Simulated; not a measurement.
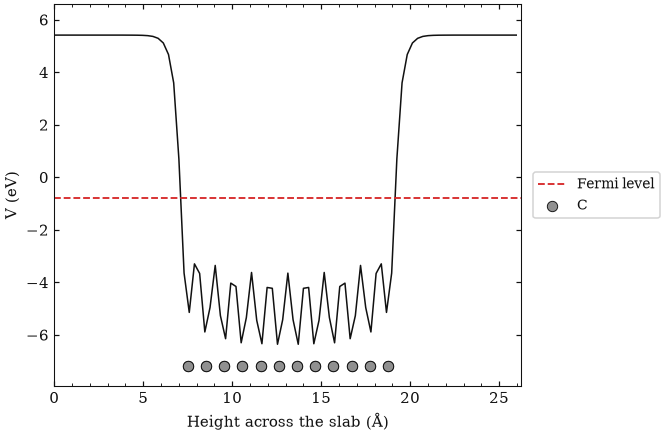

Plane-averaged electrostatic potential energy of an electron across the slab; circles at the bottom mark the heights of the atoms.

The material is a (102) slab cut from C (Fmmm), unrelaxed, 24 atoms in the cell.

Method: DFT PBEsol, scalar-relativistic, plane waves, PAW, no spin polarisation, 7×6×1 k mesh, 420 eV cutoff, Gaussian smearing of 0.05 eV.

### What is the work function?

The work function is 6.21 eV, the same on both faces. The two vacuum levels agree, so the slab has no net dipole along its normal.

### How thick are slab and vacuum?

The outermost atoms are 11.3 Å apart, which leaves 15.0 Å of vacuum in a cell 26.3 Å high.

The atoms aren't at rest in this cell (largest force 7.3 eV/Å), so the relaxed material can differ.

Time and hardware: the PBEsol single point behind this (24 atoms in its input) took 71 s (wall time) on 2 threads of Arm Neoverse V2, with a peak memory of 1.1 GiB. The host was shared, and the program was a development build.
